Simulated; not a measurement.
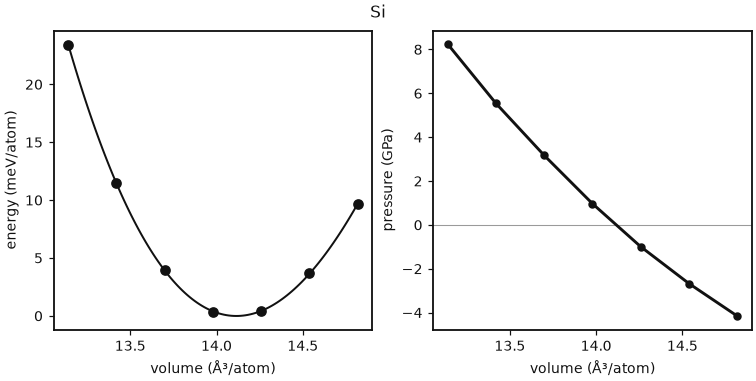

**Figure.** Energy and pressure against volume for Si, space group I4/mmm (No. 139).

A third-order Birch–Murnaghan fit gives V0 = 14.12 Å³/atom, B0 = 97.3 GPa and B′ = 4.8. The energy is 23.44 meV/atom at volume 13.14 Å³/atom and 9.65 meV/atom at 14.82 Å³/atom; the lowest computed point is at volume 13.98 Å³/atom (0.36 meV/atom), and no other minimum shows. The pressure falls from 8.24 GPa at volume 13.14 Å³/atom to −4.15 GPa at 14.82 Å³/atom, and changes sign near 14.12 Å³/atom.

Calculation: all-electron LAPW DFT, no spin polarisation; energies at scaled volumes of the given cell, shape and fractions fixed, counted from the fit's minimum, third-order Birch-Murnaghan fit. Level: PBEsol.

k mesh 13×13×13; occupations Fermi–Dirac; smearing width 0.05 eV; potentials all electron LAPW, scalar relativistic; program settings basis error eV/atom 0.001.

Cell as given: a = 2.653 Å, b = 2.653 Å, c = 2.653 Å, α = 104.34°, β = 104.34°, γ = 120.30°; 1 atom.

Caveats: the atomic fractions, and in a volume scan the shape, are frozen while scaling, which makes layered, chain and framework solids too stiff.

Time and hardware: the PBEsol equation of state behind this took 60 s (wall time) on one thread of Arm Neoverse N1. The host was shared, and the program was a development build.
